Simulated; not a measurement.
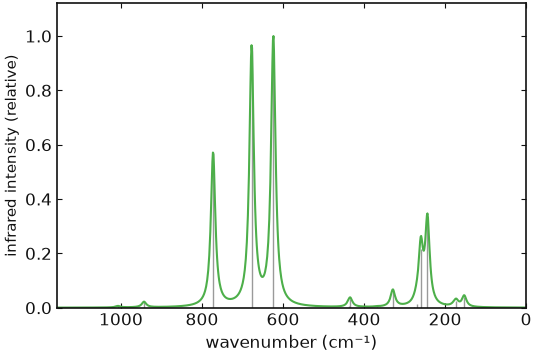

The picture above shows the infrared spectrum of the zone-centre phonons. Lines are broadened by Lorentzians of 13 cm⁻¹ full width; the spectrum is scaled to its strongest line. These are zero-field (TO) frequencies; inactive modes don't show.

Method: perturbation theory at the zone centre of a relaxed insulator, optical modes (intensities summed over a level), dielectric tensors and Born charges, a negative frequency is imaginary, spin-unpolarised plane waves. Level: PBEsol.

For which of these solids was it computed?
A. SnO₂, Pa-3 (No. 205), 11.1 Å³/atom
B. SiO₂, C222_1 (No. 20), 15.3 Å³/atom
C. Ta₂O₅, Pbam (No. 55), 17.5 Å³/atom

C, Ta₂O₅: strongest line at 623.9, highest clear line at 772.5 cm⁻¹. The others give: SnO₂, strongest line at 457.8, highest clear line at 611.0 cm⁻¹; SiO₂, strongest line at 1057.7, highest clear line at 1141.0 cm⁻¹.

For SiO₂, limits of the calculation: empty bands loosely converged; reference bands not vouched for.

For SnO₂, limits of the calculation: empty bands loosely converged; response not fully shown to be converged on the k mesh; reference bands not vouched for.

For Ta₂O₅, limits of the calculation: empty bands loosely converged; reference bands not vouched for.

Run times: 3 timed runs behind this (PBEsol phonon) needed 34 to 66 s of wall time each, on one NVIDIA H100 GPU, with 2 threads of AMD EPYC 7R13 (Zen 3). The hosts were shared with other jobs. The program was a development build.
